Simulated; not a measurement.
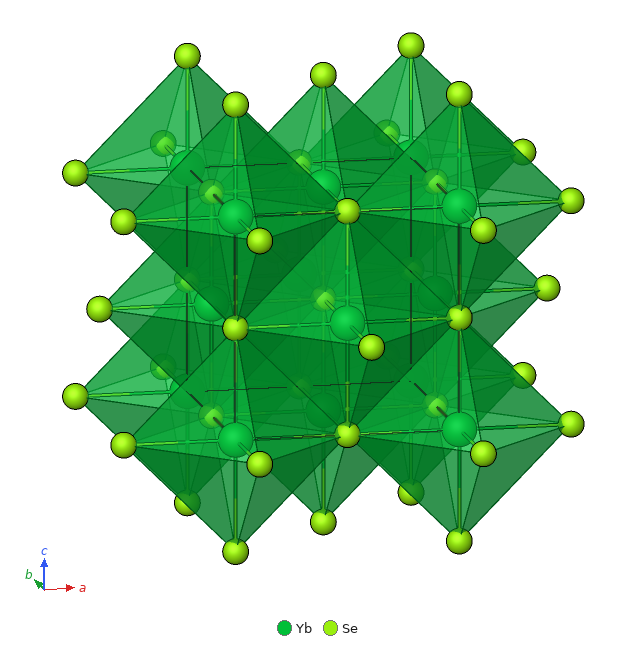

YbSe, rock salt (NaCl type), space group Fm-3m (No. 225), a = 5.867 Å, b = 5.867 Å, c = 5.867 Å, α = 90.00°, β = 90.00°, γ = 90.00°. This polyhedral model is shown slightly off an axis. Lines trace the edges of the conventional unit cell. A few atoms beyond the faces are included. The cell is a structure as deposited in the Crystallography Open Database.

One fixed geometry was run with a growing Hubbard U on Yb f. Alike in all runs: unnamed code; functional PBEsol; potentials built-in PAW; cutoff 420 eV; k mesh 8 × 8 × 8 on the run's cell of 2 atoms; occupations fermi-dirac, width 0.05 eV; collinear spin, ferromagnetic start; no spin-orbit coupling.

| U (eV) | gap (eV) | pressure (GPa) |
| --- | --- | --- |
| 0 | metal | -3.6 |
| 1 | metal | -2.9 |
| 2 | metal | -2.2 |
| 3 | 0.10 | -1.6 |
| 4 | ? | ? |
| 5 | 0.62 | -0.8 |
| 6 | 0.84 | -0.6 |
| 8 | 1.16 | -0.1 |

### What would you expect at U = 4 eV?

At U = 4 eV the run gave a gap of 0.36 eV and a pressure of -1.2 GPa. A straight line between the neighbouring rows gives 0.36 eV, which is close.

### Where does the gap open?

Between U = 2 and 3 eV; it reaches 1.16 eV at U = 8 eV.

Total energies at different U can't be compared. Each run keeps the state that it reached from its start, which need not be the lowest. Gaps are the least found on the k-mesh, which can miss the band edges.

Caveat: semilocal functionals underestimate gaps, so a compound with a small gap can come out metallic; semilocal functionals without U treat localised f shells poorly, and where the shell is open runs can settle in different occupations; gaps of a few tenths of an eV or less are fragile: at this level of theory the bands may already be inverted off the mesh, while measured gaps, where the compound is known, are often wider than semilocal functionals give.

Timing: 8 timed runs behind this (inputs of 2 atoms) took 6 to 46 s of wall time each (median 30 s), on 2 threads of Arm Neoverse V2. Launch command: `dft run input.yaml --threads 2 --pin off --max-ram 5632MiB --backend cpu --events-out ev --progress --plain --runs-dir out`. The hosts were shared, and the program was a development build.
